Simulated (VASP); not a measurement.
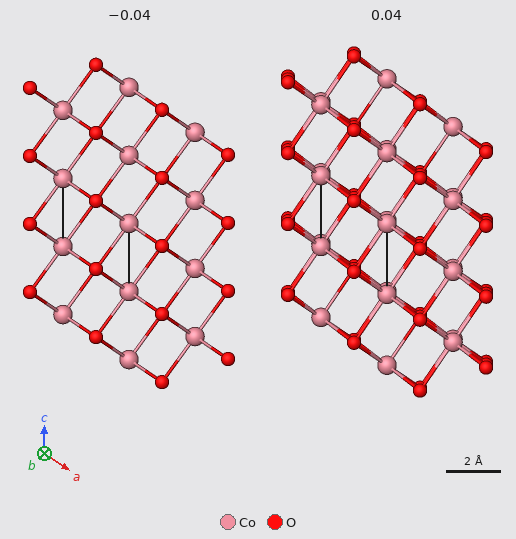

Solid CoO (set up in Immm), held at several strains, with the atoms relaxed (per unit of the tabulated number the cell is strained by 1.0 along [0 1 1]). The picture shows the first and the last member. Style: ball-and-stick. Shown: the cell of the calculation, repeated 2 × 1 × 2 with one cell outlined, along the b axis.

Computed with VASP 6.6.1: PBE, VASP PAW PBE potentials, recommended. (plane-wave cutoff 520 eV; k-point mesh 9 × 9 × 9; occupations fermi-dirac; smearing width 0.05 eV; collinear spin)

| strain | energy (meV/atom) |
| --- | --- |
| −0.04 | 4.89 |
| −0.02 | 0.57 |
| −0.01 | −0.10 |
| 0.0 | 0.00 |
| 0.01 | ? |
| 0.02 | 2.57 |
| 0.04 | 8.71 |

### Fill in the missing row.

A parabola through three neighbouring rows (−0.01, 0.0, 0.02) gives, with Lagrange weights, (−0.3333)(−0.10) + (1.0000)(0.00) + (0.3333)(2.57) = 0.89 meV/atom. The calculation gives 0.87 meV/atom. The estimate is 0.02 meV/atom too high. From the first member to the last: Co–O 2.090 → 2.176 Å.

The whole series:

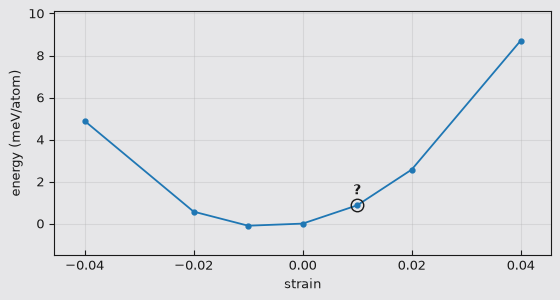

Time and hardware: 7 timed runs behind this (PBE relaxation; inputs of 2 atoms) took 64 s to 1.9 min of wall time each (median 97 s), on one MPI rank of AMD EPYC 7R13 (Zen 3). Launch command: `mpirun -np 1 vasp_std > vasp.out`. The hosts were shared, so the times are rough.
